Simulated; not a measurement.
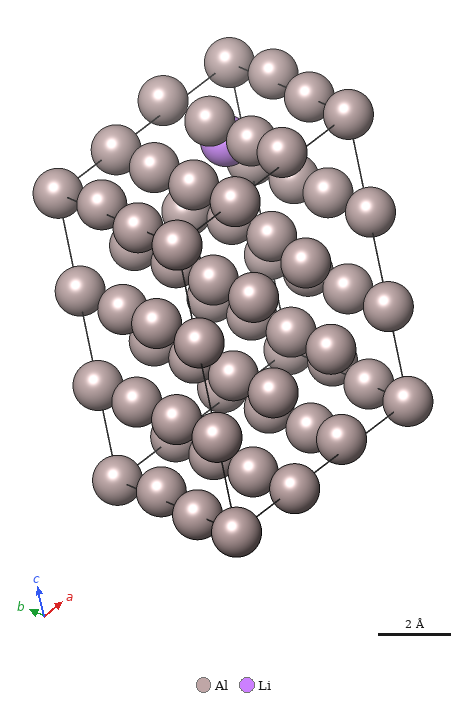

*The structure as given in the input (spheres-only view of the cell of the calculation, seen slightly off an axis). An atom can appear more than once, as a periodic image.*

**Nudged elastic band, with input and output: LiAl$_{27}$ (part 1 of 3)**

The run: nudged elastic band of LiAl$_{27}$ (defect cell, 28 atoms in the cell). Method and program: DFT PBE, scalar-relativistic, plane waves, PAW, no spin polarisation.

The structure derives from a Materials Project entry. It belongs to a series of runs on one base structure; here: climbing-image band for the jump of Li by 2.65 A.

### Output
```
Warning: neb: disabling space-group detection — the band's intermediate images generally break the endpoint symmetry, so no spatial operation reduces the k-mesh or symmetrises the density, except that a semilocal band can use its path's symmetry ahead of convergence; time reversal is kept, so that k and −k are solved as one point where they differ and the mesh holds both, and exact exchange and, on two spinor components, a DFT+U term hold to it where the run has them: on two components no moment then forms, and a state that bears one, which a typed moment (crystal.atoms[].spin; refused beside efield: under a hybrid functional) reaches, can lie lower, under hf by electronvolts; crystal.symmetry.detect: false (a key that needs symmetry detection or time reversal refuses this as the deck is read) with time_reversal: false beside it drops time reversal too
Engine: dft, aarch64-unknown-linux-gnu
Pseudopotentials: kind: paw
Pseudopotential: Al, paw, valence charge 3, recommended cutoff 420 eV (normal), Al.paw
Pseudopotential: Li, paw, valence charge 3, recommended cutoff 420 eV (normal), Li.paw
Functional definition: PBE
  parameter kappa = 0.804
  parameter beta = 0.06672455060314922
  exchange = pbe_x(kappa = kappa, mu = beta*pi^2/3)
  correlation = pbe_c(beta = beta)
parallel-image band execution: 4 concurrent image workers
NEB image 0
Crystal: 28 atoms, lattice volume = 445.626 Å³
Basis set: ecut = 420 eV, 8657 PW (Γ), exchange–correlation on 120×120×120 points (8 copies of the dense FFT grid, shifted against one another)
Bands: 70, of which v1, the nominal top of the filled ones, is band 42 counted from 1 (41 counted from 0)
Symmetry: 1 space group operations
k-points: 14 of 27 (time reversal used)
Non-local potential: Al, projectors of the file, l = 0: 2, l = 1: 2, l = 2: 1
Non-local potential: Li, projectors of the file, l = 0: 3, l = 1: 2, l = 2: 1
PAW form: soft (Blöchl's): semilocal exchange-correlation on the pseudo side does not see the compensation charge
PAW one-centre angular grid: Al, 110 points (default); XC on 64 Gauss nodes
PAW one-centre angular grid: Li, 110 points (default); XC on 64 Gauss nodes
Initial density: superposition of atomic densities (neutral atoms: chi_scale 0, normalization atom), corrected by the library's trained network
Initial wavefunctions: pseudopotential atomic-orbital guess
Functional: x = pbe(κ = 0.804, μ = 0.2195149727645171), c = pbe(β = 0.06672455060314922)
SCF iter   1: F=—  HF=-14714.176484 eV  |F-HF|=—  |Δ(HF+E_count)|=         —  Δρ=1.85e-3  dr2=5.80e-2  ethr=1.77e-3  ⟨swp⟩=5.9  Hψ=4705  notcnv=0  defer=30
preconditioner: auto → Kerker (q_TF=auto, 2.066 Å⁻¹)  [metal: Δε(μ)=0.028 eV  Ē_g=6.798 eV  σ=0.100 eV  W_gap=0.15  n_scr=58 (ndim 8)  ℏωp=15.9 eV  f_vac=0.000  D(μ)=10.23/eV (n_scr^D=58)]
SCF iter   2: F=—  HF=-14714.169958 eV  |F-HF|=—  |Δ(HF+E_count)|=   6.53e-3  Δρ=1.05e-3  dr2=1.40e-2  ethr=6.90e-5  ⟨swp⟩=1.0  Hψ=1134  notcnv=0  defer=40
SCF iter   3: F=—  HF=-14714.167769 eV  |F-HF|=—  |Δ(HF+E_count)|=   2.19e-3  Δρ=1.73e-4  dr2=1.55e-4  ethr=1.67e-5  ⟨swp⟩=2.1  Hψ=958  notcnv=0  defer=40
SCF iter   4: F=—  HF=-14714.167732 eV  |F-HF|=—  |Δ(HF+E_count)|=   3.70e-5  Δρ=2.67e-5  dr2=4.63e-6  ethr=1.85e-7  ⟨swp⟩=2.1  Hψ=1179  notcnv=0  defer=40
SCF iter   5: F=—  HF=-14714.168227 eV  |F-HF|=—  |Δ(HF+E_count)|=   4.95e-4  Δρ=5.03e-6  dr2=2.52e-7  ethr=5.51e-9  ⟨swp⟩=2.9  Hψ=1306  notcnv=0  defer=40
SCF iter   6: F=-14714.168227 eV  HF=-14714.168227 eV  |F-HF|=3.36e-9  |Δ(HF+E_count)|=   3.74e-8  Δρ=7.86e-7  dr2=5.31e-9  ethr=1.19e-10  ⟨swp⟩=3.6  Hψ=2262  notcnv=0
SCF 1 converged in 6 iterations: F = -14714.168227 eV  dr2 = 5.31e-9
  greatest PAW one-centre occupation: 1.000 electrons in one spin orbital (limit 2), on the Li atom at site 27 (counted from 0), in its partial waves of l = 0
NSCF: frozen V_eff on 14 k-points
NEB image 6
SCF iter   1: F=—  HF=-14714.176483 eV  |F-HF|=—  |Δ(HF+E_count)|=         —  Δρ=1.85e-3  dr2=5.79e-2  ethr=1.77e-3  ⟨swp⟩=6.0  Hψ=4692  notcnv=0  defer=31
preconditioner: auto → Kerker (q_TF=auto, 2.066 Å⁻¹)  [metal: Δε(μ)=0.028 eV  Ē_g=6.798 eV  σ=0.100 eV  W_gap=0.16  n_scr=58 (ndim 8)  ℏωp=15.9 eV  f_vac=0.000  D(μ)=10.23/eV (n_scr^D=58)]
SCF iter   2: F=—  HF=-14714.169960 eV  |F-HF|=—  |Δ(HF+E_count)|=   6.52e-3  Δρ=1.05e-3  dr2=1.40e-2  ethr=6.89e-5  ⟨swp⟩=1.0  Hψ=1134  notcnv=0  defer=39
SCF iter   3: F=—  HF=-14714.167769 eV  |F-HF|=—  |Δ(HF+E_count)|=   2.19e-3  Δρ=1.72e-4  dr2=1.53e-4  ethr=1.67e-5  ⟨swp⟩=2.1  Hψ=958  notcnv=0  defer=39
SCF iter   4: F=—  HF=-14714.167733 eV  |F-HF|=—  |Δ(HF+E_count)|=   3.69e-5  Δρ=2.68e-5  dr2=4.59e-6  ethr=1.83e-7  ⟨swp⟩=2.2  Hψ=1179  notcnv=0  defer=39
SCF iter   5: F=—  HF=-14714.168227 eV  |F-HF|=—  |Δ(HF+E_count)|=   4.94e-4  Δρ=5.02e-6  dr2=2.50e-7  ethr=5.46e-9  ⟨swp⟩=2.7  Hψ=1295  notcnv=0  defer=39
SCF iter   6: F=-14714.168227 eV  HF=-14714.168227 eV  |F-HF|=3.33e-9  |Δ(HF+E_count)|=   3.68e-8  Δρ=7.85e-7  dr2=5.27e-9  ethr=1.19e-10  ⟨swp⟩=3.6  Hψ=2260  notcnv=0
SCF 2 converged in 6 iterations: F = -14714.168227 eV  dr2 = 5.27e-9
[... from here on the iterations of each SCF are left out, up to the last one ...]
NSCF: frozen V_eff on 14 k-points
NEB end point (image 0): max|allowed force component| = 3.321e-3 eV/Å (the criterion of neb.relax_end_points is 1.000e-2)
NEB end point (image 6): max|allowed force component| = 3.322e-3 eV/Å (the criterion of neb.relax_end_points is 1.000e-2)
NEB image 1
preconditioner: auto → Kerker (q_TF=auto, 2.066 Å⁻¹)  [metal: Δε(μ)=0.002 eV  Ē_g=6.791 eV  σ=0.100 eV  W_gap=0.01  n_scr=58 (ndim 8)  ℏωp=15.9 eV  f_vac=0.000  D(μ)=12.43/eV (n_scr^D=64)]
SCF 3 converged in 6 iterations: F = -14713.293385 eV  dr2 = 8.52e-9
NEB image 2
preconditioner: auto → Kerker (q_TF=auto, 2.066 Å⁻¹)  [metal: Δε(μ)=0.020 eV  Ē_g=6.778 eV  σ=0.100 eV  W_gap=0.11  n_scr=58 (ndim 8)  ℏωp=15.9 eV  f_vac=0.000  D(μ)=15.43/eV (n_scr^D=112)]
SCF 4 converged in 6 iterations: F = -14711.315742 eV  dr2 = 1.44e-8
NEB image 3
preconditioner: auto → Kerker (q_TF=auto, 2.066 Å⁻¹)  [metal: Δε(μ)=0.014 eV  Ē_g=6.775 eV  σ=0.100 eV  W_gap=0.08  n_scr=58 (ndim 8)  ℏωp=15.9 eV  f_vac=0.000  D(μ)=16.42/eV (n_scr^D=136)]
SCF 5 converged in 6 iterations: F = -14710.211162 eV  dr2 = 5.56e-9
NEB image 4
preconditioner: auto → Kerker (q_TF=auto, 2.066 Å⁻¹)  [metal: Δε(μ)=0.017 eV  Ē_g=6.778 eV  σ=0.100 eV  W_gap=0.09  n_scr=58 (ndim 8)  ℏωp=15.9 eV  f_vac=0.000  D(μ)=15.47/eV (n_scr^D=112)]
SCF 6 converged in 6 iterations: F = -14711.322001 eV  dr2 = 1.47e-8
NEB image 5
preconditioner: auto → Kerker (q_TF=auto, 2.066 Å⁻¹)  [metal: Δε(μ)=0.006 eV  Ē_g=6.791 eV  σ=0.100 eV  W_gap=0.03  n_scr=58 (ndim 8)  ℏωp=15.9 eV  f_vac=0.000  D(μ)=12.42/eV (n_scr^D=64)]
SCF 7 converged in 6 iterations: F = -14713.297559 eV  dr2 = 8.46e-9
NEB iter   1: max|band force component| = 5.620e0 eV/Å  barrier→ = 3.9571 eV  barrier← = 3.9571 eV  Δτ_max = 0.1848 Å  (42 SCF iters)
NEB image 1
Initial density: handed on by an earlier stage of this run
Initial wavefunctions: those handed on with the density
preconditioner: auto → Kerker (q_TF=auto, 2.066 Å⁻¹)  [metal: Δε(μ)=0.004 eV  Ē_g=6.791 eV  σ=0.100 eV  W_gap=0.02  n_scr=58 (ndim 8)  ℏωp=15.9 eV  f_vac=0.000  D(μ)=12.34/eV (n_scr^D=64)]
SCF 8 converged in 6 iterations: F = -14713.862433 eV  dr2 = 2.82e-9
NEB image 2
preconditioner: auto → Kerker (q_TF=auto, 2.066 Å⁻¹)  [metal: Δε(μ)=0.001 eV  Ē_g=6.784 eV  σ=0.100 eV  W_gap=0.00  n_scr=58 (ndim 8)  ℏωp=15.9 eV  f_vac=0.000  D(μ)=15.89/eV (n_scr^D=136)]
SCF 9 converged in 6 iterations: F = -14712.627374 eV  dr2 = 8.89e-9
NEB image 3
preconditioner: auto → Kerker (q_TF=auto, 2.066 Å⁻¹)  [metal: Δε(μ)=0.030 eV  Ē_g=6.783 eV  σ=0.100 eV  W_gap=0.17  n_scr=58 (ndim 8)  ℏωp=15.9 eV  f_vac=0.000  D(μ)=17.69/eV (n_scr^D=136)]
SCF 10 converged in 6 iterations: F = -14711.794182 eV  dr2 = 1.21e-8
NEB image 4
preconditioner: auto → Kerker (q_TF=auto, 2.066 Å⁻¹)  [metal: Δε(μ)=0.001 eV  Ē_g=6.784 eV  σ=0.100 eV  W_gap=0.01  n_scr=58 (ndim 8)  ℏωp=15.9 eV  f_vac=0.000  D(μ)=15.82/eV (n_scr^D=112)]
SCF 11 converged in 6 iterations: F = -14712.644272 eV  dr2 = 8.68e-9
NEB image 5
preconditioner: auto → Kerker (q_TF=auto, 2.066 Å⁻¹)  [metal: Δε(μ)=0.005 eV  Ē_g=6.792 eV  σ=0.100 eV  W_gap=0.03  n_scr=58 (ndim 8)  ℏωp=15.9 eV  f_vac=0.000  D(μ)=12.28/eV (n_scr^D=64)]
SCF 12 converged in 6 iterations: F = -14713.869571 eV  dr2 = 2.17e-9
NEB iter   2: max|band force component| = 3.955e0 eV/Å  barrier→ = 2.3740 eV  barrier← = 2.3740 eV  Δτ_max = 0.2000 Å  (30 SCF iters)
[... from here on the SCF iterations and repeated set-up lines of each step are left out, up to the last step ...]
NEB image 1
SCF 13 converged in 6 iterations: F = -14714.073600 eV  dr2 = 8.87e-10
NEB image 2
SCF 14 converged in 6 iterations: F = -14713.479753 eV  dr2 = 4.43e-9
NEB image 3
SCF 15 converged in 6 iterations: F = -14713.047349 eV  dr2 = 7.94e-9
NEB image 4
SCF 16 converged in 6 iterations: F = -14713.504465 eV  dr2 = 4.39e-9
NEB image 5
SCF 17 converged in 6 iterations: F = -14714.082423 eV  dr2 = 9.58e-10
NEB iter   3: max|band force component| = 9.026e-1 eV/Å  barrier→ = 1.1209 eV  barrier← = 1.1209 eV  Δτ_max = 0.0603 Å  (30 SCF iters)
NEB image 1
SCF 18 converged in 5 iterations: F = -14714.082838 eV  dr2 = 1.73e-8
NEB image 2
SCF 19 converged in 6 iterations: F = -14713.534906 eV  dr2 = 2.20e-9
NEB image 3
SCF 20 converged in 6 iterations: F = -14713.131657 eV  dr2 = 2.74e-9
NEB image 4
SCF 21 converged in 6 iterations: F = -14713.562784 eV  dr2 = 2.28e-9
NEB image 5
SCF 22 converged in 5 iterations: F = -14714.093678 eV  dr2 = 1.96e-8
NEB iter   4: max|band force component| = 1.102e-1 eV/Å  barrier→ = 1.0366 eV  barrier← = 1.0366 eV  CI = image 3  Δτ_max = 0.0210 Å  (28 SCF iters)
NEB image 1
SCF 23 converged in 5 iterations: F = -14714.087625 eV  dr2 = 8.37e-9
NEB image 2
SCF 24 converged in 5 iterations: F = -14713.554348 eV  dr2 = 1.28e-8
NEB image 3
SCF 25 converged in 5 iterations: F = -14713.136801 eV  dr2 = 1.06e-8
NEB image 4
SCF 26 converged in 5 iterations: F = -14713.566225 eV  dr2 = 1.06e-8
NEB image 5
SCF 27 converged in 5 iterations: F = -14714.095422 eV  dr2 = 6.38e-9
NEB iter   5: max|band force component| = 6.692e-2 eV/Å  barrier→ = 1.0314 eV  barrier← = 1.0314 eV  CI = image 3  Δτ_max = 0.0223 Å  (25 SCF iters)
NEB image 1
SCF 28 converged in 5 iterations: F = -14714.088595 eV  dr2 = 6.22e-10
NEB image 2
SCF 29 converged in 5 iterations: F = -14713.560868 eV  dr2 = 1.29e-9
NEB image 3
SCF 30 converged in 4 iterations: F = -14713.137185 eV  dr2 = 1.49e-8
NEB image 4
SCF 31 converged in 5 iterations: F = -14713.571371 eV  dr2 = 9.41e-10
NEB image 5
SCF 32 converged in 5 iterations: F = -14714.096516 eV  dr2 = 8.95e-10
NEB iter   6: max|band force component| = 2.515e-2 eV/Å  barrier→ = 1.0310 eV  barrier← = 1.0310 eV  CI = image 3  Δτ_max = 0.0205 Å  (24 SCF iters)
NEB image 3
SCF 33 converged in 5 iterations: F = -14713.139297 eV  dr2 = 1.16e-9
NEB iter   7: max|band force component| = 6.132e-2 eV/Å  barrier→ = 1.0289 eV  barrier← = 1.0289 eV  CI = image 3  Δτ_max = 0.0341 Å  (5 SCF iters)
NEB image 1
SCF 34 converged in 4 iterations: F = -14714.086351 eV  dr2 = 1.00e-8
NEB image 2
SCF 35 converged in 5 iterations: F = -14713.561979 eV  dr2 = 1.71e-8
NEB image 3
SCF 36 converged in 5 iterations: F = -14713.145137 eV  dr2 = 9.16e-9
NEB image 4
SCF 37 converged in 5 iterations: F = -14713.568762 eV  dr2 = 1.02e-8
NEB image 5
SCF 38 converged in 4 iterations: F = -14714.094861 eV  dr2 = 9.02e-9
NEB iter   8: max|band force component| = 7.022e-2 eV/Å  barrier→ = 1.0231 eV  barrier← = 1.0231 eV  CI = image 3  Δτ_max = 0.0171 Å  (23 SCF iters)
NEB image 1
SCF 39 converged in 5 iterations: F = -14714.086197 eV  dr2 = 2.07e-9
NEB image 2
SCF 40 converged in 5 iterations: F = -14713.563234 eV  dr2 = 3.18e-9
NEB image 3
SCF 41 converged in 5 iterations: F = -14713.148942 eV  dr2 = 1.18e-9
NEB image 4
SCF 42 converged in 5 iterations: F = -14713.568980 eV  dr2 = 1.77e-9
NEB image 5
SCF 43 converged in 5 iterations: F = -14714.094503 eV  dr2 = 2.66e-9
NEB iter   9: max|band force component| = 8.261e-2 eV/Å  barrier→ = 1.0193 eV  barrier← = 1.0193 eV  CI = image 3  Δτ_max = 0.0341 Å  (25 SCF iters)
NEB image 1
SCF 44 converged in 5 iterations: F = -14714.082417 eV  dr2 = 6.17e-9
NEB image 2
SCF 45 converged in 5 iterations: F = -14713.560596 eV  dr2 = 1.51e-8
NEB image 3
SCF 46 converged in 5 iterations: F = -14713.157346 eV  dr2 = 1.21e-8
NEB image 4
SCF 47 converged in 5 iterations: F = -14713.563516 eV  dr2 = 2.07e-8
NEB image 5
SCF 48 converged in 5 iterations: F = -14714.091000 eV  dr2 = 6.72e-9
NEB iter  10: max|band force component| = 8.341e-2 eV/Å  barrier→ = 1.0109 eV  barrier← = 1.0109 eV  CI = image 3  Δτ_max = 0.0677 Å  (25 SCF iters)
NEB image 1
SCF 49 converged in 5 iterations: F = -14714.073936 eV  dr2 = 1.22e-8
NEB image 2
SCF 50 converged in 5 iterations: F = -14713.554308 eV  dr2 = 5.20e-8
NEB image 3
SCF 51 converged in 5 iterations: F = -14713.175820 eV  dr2 = 6.60e-8
NEB image 4
SCF 52 converged in 5 iterations: F = -14713.554338 eV  dr2 = 6.41e-8
NEB image 5
SCF 53 converged in 5 iterations: F = -14714.081235 eV  dr2 = 1.86e-8
NEB iter  11: max|band force component| = 1.024e-1 eV/Å  barrier→ = 0.9924 eV  barrier← = 0.9924 eV  CI = image 3  Δτ_max = 0.0878 Å  (25 SCF iters)
NEB image 1
SCF 54 converged in 5 iterations: F = -14714.062955 eV  dr2 = 1.29e-8
NEB image 2
SCF 55 converged in 5 iterations: F = -14713.536001 eV  dr2 = 3.18e-8
NEB image 3
SCF 56 converged in 6 iterations: F = -14713.187414 eV  dr2 = 1.72e-9
NEB image 4
SCF 57 converged in 5 iterations: F = -14713.533337 eV  dr2 = 9.96e-8
NEB image 5
SCF 58 converged in 5 iterations: F = -14714.066218 eV  dr2 = 2.02e-8
NEB iter  12: max|band force component| = 8.434e-2 eV/Å  barrier→ = 0.9808 eV  barrier← = 0.9808 eV  CI = image 3  Δτ_max = 0.0319 Å  (26 SCF iters)
NEB image 1
SCF 59 converged in 5 iterations: F = -14714.057702 eV  dr2 = 5.86e-9
NEB image 2
SCF 60 converged in 5 iterations: F = -14713.527421 eV  dr2 = 2.05e-8
NEB image 3
SCF 61 converged in 5 iterations: F = -14713.183950 eV  dr2 = 3.01e-8
NEB image 4
SCF 62 converged in 5 iterations: F = -14713.520006 eV  dr2 = 2.04e-8
NEB image 5
SCF 63 converged in 5 iterations: F = -14714.056700 eV  dr2 = 2.91e-8
NEB iter  13: max|band force component| = 1.078e-1 eV/Å  barrier→ = 0.9843 eV  barrier← = 0.9843 eV  CI = image 3  Δτ_max = 0.0160 Å  (25 SCF iters)
NEB image 1
preconditioner: auto → Kerker (q_TF=auto, 2.066 Å⁻¹)  [metal: Δε(μ)=0.016 eV  Ē_g=6.791 eV  σ=0.100 eV  W_gap=0.09  n_scr=58 (ndim 8)  ℏωp=15.9 eV  f_vac=0.000  D(μ)=11.19/eV (n_scr^D=64)]
SCF 64 converged in 5 iterations: F = -14714.062013 eV  dr2 = 4.11e-9
NEB image 2
preconditioner: auto → Kerker (q_TF=auto, 2.066 Å⁻¹)  [metal: Δε(μ)=0.019 eV  Ē_g=6.787 eV  σ=0.100 eV  W_gap=0.11  n_scr=58 (ndim 8)  ℏωp=15.9 eV  f_vac=0.000  D(μ)=14.95/eV (n_scr^D=112)]
SCF 65 converged in 5 iterations: F = -14713.535443 eV  dr2 = 1.36e-8
NEB image 3
preconditioner: auto → Kerker (q_TF=auto, 2.066 Å⁻¹)  [metal: Δε(μ)=0.049 eV  Ē_g=6.789 eV  σ=0.100 eV  W_gap=0.27  n_scr=58 (ndim 8)  ℏωp=15.9 eV  f_vac=0.000  D(μ)=17.16/eV (n_scr^D=136)]
SCF 66 converged in 5 iterations: F = -14713.188912 eV  dr2 = 8.36e-9
NEB image 4
preconditioner: auto → Kerker (q_TF=auto, 2.066 Å⁻¹)  [metal: Δε(μ)=0.025 eV  Ē_g=6.787 eV  σ=0.100 eV  W_gap=0.14  n_scr=58 (ndim 8)  ℏωp=15.9 eV  f_vac=0.000  D(μ)=15.19/eV (n_scr^D=112)]
SCF 67 converged in 5 iterations: F = -14713.526048 eV  dr2 = 1.28e-8
NEB image 5
iter 1 solved again at ethr=5.04e-6 eV; its pass at ethr=3.10e-3 eV (dr2=4.24e-3 eV) is discarded
SCF iter   1: F=—  HF=-14714.062799 eV  |F-HF|=—  |Δ(HF+E_count)|=         —  Δρ=4.80e-4  dr2=4.57e-3  ethr=5.04e-6  ⟨swp⟩=2.7  Hψ=3460  notcnv=0  defer=2
preconditioner: auto → Kerker (q_TF=auto, 2.066 Å⁻¹)  [metal: Δε(μ)=0.010 eV  Ē_g=6.792 eV  σ=0.100 eV  W_gap=0.05  n_scr=58 (ndim 8)  ℏωp=15.9 eV  f_vac=0.000  D(μ)=11.41/eV (n_scr^D=64)]
SCF iter   2: F=—  HF=-14714.062146 eV  |F-HF|=—  |Δ(HF+E_count)|=   6.53e-4  Δρ=2.76e-4  dr2=1.36e-3  ethr=5.04e-6  ⟨swp⟩=1.0  Hψ=980  notcnv=0
SCF iter   3: F=—  HF=-14714.061889 eV  |F-HF|=—  |Δ(HF+E_count)|=   2.58e-4  Δρ=3.07e-5  dr2=5.47e-6  ethr=1.62e-6  ⟨swp⟩=2.8  Hψ=1385  notcnv=0
SCF iter   4: F=—  HF=-14714.062117 eV  |F-HF|=—  |Δ(HF+E_count)|=   2.28e-4  Δρ=7.06e-6  dr2=4.19e-7  ethr=6.51e-9  ⟨swp⟩=2.2  Hψ=1535  notcnv=0
SCF iter   5: F=-14714.062117 eV  HF=-14714.062117 eV  |F-HF|=8.54e-9  |Δ(HF+E_count)|=   7.82e-8  Δρ=8.43e-7  dr2=1.07e-8  ethr=1.19e-10  ⟨swp⟩=4.4  Hψ=2517  notcnv=0
SCF 68 converged in 5 iterations: F = -14714.062117 eV  dr2 = 1.07e-8
NEB image 1
NSCF: frozen V_eff on 14 k-points
NEB image 2
NSCF: frozen V_eff on 14 k-points
NEB image 4
NSCF: frozen V_eff on 14 k-points
NEB image 5
NSCF: frozen V_eff on 14 k-points
NEB image 3
NSCF: frozen V_eff on 14 k-points
the search or the solves at the SCF's close seem to have found levels that the self-consistency loop had missed (the run counts 1). By its estimate they hold under 1e-12 electrons; where the run keeps them, the occupations were computed again with them
NEB iter  14: max|band force component| = 2.758e-2 eV/Å  barrier→ = 0.9793 eV  barrier← = 0.9793 eV  CI = image 3  Δτ_max = 0.0000 Å  (25 SCF iters)
```

Run time: a run of the PBE path search behind this (28 atoms in its input) took 3.5 min (wall time) on 4 threads of Intel Xeon 6975P-C (Granite Rapids), with a peak memory of 2.9 GiB. Command: `dft run input.yaml --threads 4 --pin off --max-ram 8192MiB --backend cpu --events-out ev --progress --plain --runs-dir out`. The host was shared, and the program was a development build.
